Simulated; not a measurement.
**Two runs on Al**

System: Al (P1, 8 atoms in the cell).
Method of run A: DFT PBEsol, scalar-relativistic, plane waves, PAW, no spin polarisation.

The structure derives from an entry of the Crystallography Open Database. Text and figures count atoms from 1; the logs count them from 0 in places.

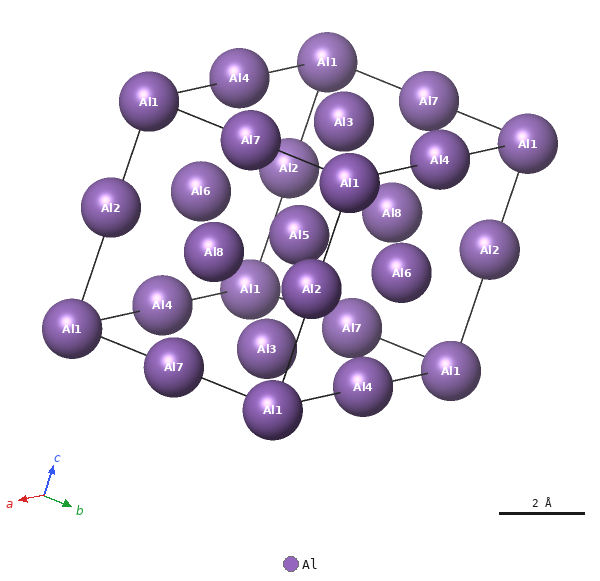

**Figure 1.** The input geometry (spheres-only view of the cell of the calculation, set on other vectors, seen at an oblique angle; atoms are numbered from 1 in the order of the input). An atom can appear more than once, as a periodic image.

**Input file, run A**
```yaml
crystal:
  lattice:
    - [-4.1071456652, 3.8993720255, -0.3512710331]
    - [-3.8601583312, -0.1042836991, 4.0580101088]
    - [0.0368899077, 3.5849909001, 3.9906163174]
  atoms:
    - { symbol: Al, position: [0.0138934003, -0.0021032891, 0.0022052441] }
    - { symbol: Al, position: [0.490891637, -0.0239193173, 0.0073831428] }
    - { symbol: Al, position: [0.0118278041, 0.502558053, -0.027059166] }
    - { symbol: Al, position: [-0.0005044686, -0.0058705984, 0.5010054569] }
    - { symbol: Al, position: [0.4970643307, 0.5151314119, 0.0160386246] }
    - { symbol: Al, position: [0.489935126, 0.0072428837, 0.5065939796] }
    - { symbol: Al, position: [0.0037865427, 0.5006502751, 0.4988938147] }
    - { symbol: Al, position: [0.4931056278, 0.5063105812, 0.4949389033] }
basis:
  ecutwfc: 420
kpoints:
  mp_grid: { grid: [10, 10, 10] }
hamiltonian:
  xc: pbesol
scf:
  occupations: { method: gaussian, width: 0.15 }
output:
  forces: true
  stress: true
  eigenvalues: true
```

Launched with:
```bash
dft run input.yaml --threads 2 --pin off --max-ram 5120MiB --backend cpu --events-out ev --progress --plain --runs-dir out
```

Hardware: 2 threads of Intel Xeon @ 2.50GHz (Skylake/Cascade Lake), 32 GiB of memory available, shared host.

**Output, shortened to warnings, some set-up lines, iterations and results (run A)**
```
Basis set: ecut = 420 eV, 2467 PW (Γ), exchange–correlation on 80×80×72 points (8 copies of the dense FFT grid, shifted against one another)
Symmetry: 1 space group operations
k-points: 504 of 1000 (time reversal used)
Initial density: superposition of atomic densities (neutral atoms: chi_scale 0, normalization atom), corrected by the library's trained network
[...]
SCF iter   1: F=—  HF=-4195.600539 eV  |F-HF|=—  |Δ(HF+E_count)|=         —  Δρ=1.10e-3  dr2=1.66e-3  ethr=1.77e-3  ⟨swp⟩=6.8  Hψ=60173  notcnv=0  defer=4
SCF iter   2: F=—  HF=-4195.600563 eV  |F-HF|=—  |Δ(HF+E_count)|=   2.37e-5  Δρ=6.36e-4  dr2=5.05e-4  ethr=6.92e-6  ⟨swp⟩=1.9  Hψ=15671  notcnv=0  defer=4
SCF iter   3: F=—  HF=-4195.600485 eV  |F-HF|=—  |Δ(HF+E_count)|=   7.80e-5  Δρ=7.46e-5  dr2=9.43e-6  ethr=2.11e-6  ⟨swp⟩=2.0  Hψ=14087  notcnv=0  defer=4
SCF iter   4: F=—  HF=-4195.600474 eV  |F-HF|=—  |Δ(HF+E_count)|=   1.13e-5  Δρ=2.26e-5  dr2=6.77e-7  ethr=3.93e-8  ⟨swp⟩=2.0  Hψ=15150  notcnv=0  defer=4
SCF iter   5: F=-4195.600474 eV  HF=-4195.600474 eV  |F-HF|=3.40e-9  |Δ(HF+E_count)|=   2.19e-7  Δρ=2.61e-6  dr2=8.97e-9  ethr=2.82e-9  ⟨swp⟩=2.0  Hψ=15252  notcnv=0  defer=4
SCF iter   6: F=-4195.600474 eV  HF=-4195.600474 eV  |F-HF|=2.91e-11  |Δ(HF+E_count)|=   2.93e-9  Δρ=2.52e-7  dr2=8.53e-11  ethr=3.74e-11  ⟨swp⟩=6.0  Hψ=40008  notcnv=0
SCF 1 converged in 6 iterations: F = -4195.600474 eV  dr2 = 8.53e-11
SCF converged after 6 iterations
Free energy (F): -4195.600474 eV
Harris-Foulkes:  -4195.600474 eV  (|F-HF|=2.91e-11)
Internal energy: -4195.565783 eV  (E = F + TS)
E sigma→0 (E₀):  -4195.583128 eV
Entropy (-TS):   -0.034691 eV (-4.336 meV/atom)
Fermi energy:    8.250815 eV
--- Per-component energies (eV) ---
  E_band       = 89.325449
  E_kinetic    = 189.181382
  E_local      = 76.160599  (includes V_loc(G=0)·N_el)
  E_nonlocal   = 85.165043
  E_hartree    = 2.640800
  E_xc         = -317.823892
  E_vxc        = -236.508250  (∫ρ·V_xc dr)
  E_paw        = -3638.826131  (= ΣΔE_a)
  E_vpaw       = -29.954895  (= ΣTr[D̂ρ^β])
  E_aug_tail   = -0.000020  (compensation charges beyond the density's cutoff)
  E_ewald      = -592.216675
  E_core_change = 0.153112  (= ΣΔE_core)
  E_smearing   = -0.034691  (= −TS)
  E_closure    = 0.000000  (closes the sum)
  Σ components = -4195.600474   (vs F -4195.600474, Δ=0.00e0)
--- Forces (eV/Å), atoms counted from 1 ---
  atom   1  Al     0.46739092    -0.68200856    -0.09156399
  atom   2  Al    -1.39076874     0.22011763     0.84497840
  atom   3  Al     0.23027524     0.83737721     0.59125875
  atom   4  Al    -0.36974854    -0.28337666     0.43648371
  atom   5  Al     0.60929439    -0.44473400    -1.33720072
  atom   6  Al    -0.07480900    -0.25582220    -0.53567742
  atom   7  Al     0.36573220    -0.55032908    -0.40095574
  atom   8  Al     0.16263327     1.15877571     0.49267657
  max |Σ_I F_I| component: 4.41e-7 eV/Å
--- Stress (GPa, compression-positive) ---
        4.848962       3.368822      -2.572353
        3.368822       7.984725       5.187187
       -2.572353       5.187187       2.535523
  P = ⅓ Tr σ = 5.1231 GPa (51.231 kbar)
```

For run B the input was changed thus:
```diff
+  ecutrho_ratio: 4
+  initial_density: { chi_scale: 0.1 }
```

What does this change do to the results?

The energy doesn't change within 0.01 meV per atom. The number of SCF iterations is the same.

**Output, shortened to warnings, some set-up lines, iterations and results (run B)**
```
Basis set: ecut = 420 eV, 2467 PW (Γ), exchange–correlation on 80×80×72 points (8 copies of the dense FFT grid, shifted against one another)
Symmetry: 1 space group operations
k-points: 504 of 1000 (time reversal used)
Initial density: superposition of atomic densities (chi_scale 0.1, normalization cell)
[...]
SCF iter   1: F=—  HF=-4196.115053 eV  |F-HF|=—  |Δ(HF+E_count)|=         —  Δρ=2.64e-2  dr2=1.15e0  ethr=3.10e-3  ⟨swp⟩=6.9  Hψ=59170  notcnv=0  defer=4
SCF iter   2: F=—  HF=-4195.815739 eV  |F-HF|=—  |Δ(HF+E_count)|=   2.99e-1  Δρ=1.68e-2  dr2=4.43e-1  ethr=3.10e-3  ⟨swp⟩=1.0  Hψ=14112  notcnv=0  defer=6
SCF iter   3: F=—  HF=-4195.602359 eV  |F-HF|=—  |Δ(HF+E_count)|=   2.13e-1  Δρ=1.38e-3  dr2=3.62e-3  ethr=1.84e-3  ⟨swp⟩=3.0  Hψ=16752  notcnv=0  defer=8
SCF iter   4: F=—  HF=-4195.600524 eV  |F-HF|=—  |Δ(HF+E_count)|=   1.83e-3  Δρ=2.27e-4  dr2=7.35e-5  ethr=1.51e-5  ⟨swp⟩=2.5  Hψ=15137  notcnv=0  defer=8
SCF iter   5: F=—  HF=-4195.600474 eV  |F-HF|=—  |Δ(HF+E_count)|=   5.06e-5  Δρ=2.29e-5  dr2=6.89e-7  ethr=3.06e-7  ⟨swp⟩=2.0  Hψ=16201  notcnv=0  defer=961
SCF iter   6: F=-4195.600474 eV  HF=-4195.600474 eV  |F-HF|=6.68e-9  |Δ(HF+E_count)|=   1.95e-7  Δρ=3.64e-6  dr2=1.88e-8  ethr=4.17e-10  ⟨swp⟩=9.7  Hψ=51360  notcnv=0
SCF 1 converged in 6 iterations: F = -4195.600474 eV  dr2 = 1.88e-8
SCF converged after 6 iterations
Free energy (F): -4195.600474 eV
Harris-Foulkes:  -4195.600474 eV  (|F-HF|=6.68e-9)
Internal energy: -4195.565783 eV  (E = F + TS)
E sigma→0 (E₀):  -4195.583128 eV
Entropy (-TS):   -0.034691 eV (-4.336 meV/atom)
Fermi energy:    8.250821 eV
--- Per-component energies (eV) ---
  E_band       = 89.325601
  E_kinetic    = 189.181308
  E_local      = 76.160780  (includes V_loc(G=0)·N_el)
  E_nonlocal   = 85.164896
  E_hartree    = 2.640770
  E_xc         = -317.823873
  E_vxc        = -236.508232  (∫ρ·V_xc dr)
  E_paw        = -3638.826081  (= ΣΔE_a)
  E_vpaw       = -29.954858  (= ΣTr[D̂ρ^β])
  E_aug_tail   = -0.000020  (compensation charges beyond the density's cutoff)
  E_ewald      = -592.216675
  E_core_change = 0.153112  (= ΣΔE_core)
  E_smearing   = -0.034691  (= −TS)
  E_closure    = -0.000000  (closes the sum)
  Σ components = -4195.600474   (vs F -4195.600474, Δ=0.00e0)
--- Forces (eV/Å), atoms counted from 1 ---
  atom   1  Al     0.46739428    -0.68200898    -0.09156220
  atom   2  Al    -1.39076721     0.22012183     0.84497202
  atom   3  Al     0.23027818     0.83737203     0.59125972
  atom   4  Al    -0.36974249    -0.28338002     0.43648341
  atom   5  Al     0.60928652    -0.44472856    -1.33719579
  atom   6  Al    -0.07481358    -0.25581684    -0.53567897
  atom   7  Al     0.36572981    -0.55033012    -0.40095116
  atom   8  Al     0.16263281     1.15877236     0.49267245
  max |Σ_I F_I| component: 1.71e-6 eV/Å
--- Stress (GPa, compression-positive) ---
        4.848952       3.368922      -2.572416
        3.368922       7.984721       5.187275
       -2.572416       5.187275       2.535550
  P = ⅓ Tr σ = 5.1231 GPa (51.231 kbar)
```

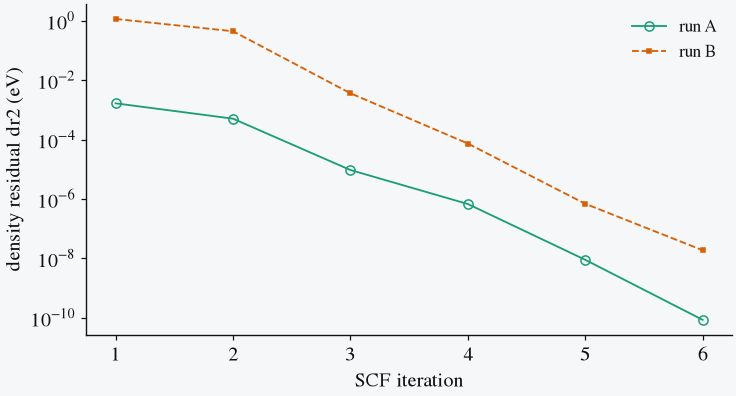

**Figure 2.** Convergence of the two runs: density residual dr2 against the SCF iteration. Run A takes 6 iterations in all, and run B takes 6.

**The two runs side by side**

```tsv
quantity	run A	run B
outcome	converged	converged
free energy per atom (eV)	−524.4501	−524.4501
energy per atom, smearing taken to zero (eV)	−524.4479	−524.4479
gap on the mesh (eV)	0.00	0.00
pressure (GPa)	5.12	5.12
largest force (eV/Å)	1.642	1.642
SCF iterations	6	6
irreducible k-points	504	504
plane waves at Γ	2467	2467
wall time (shared host)	65 s	62 s
```
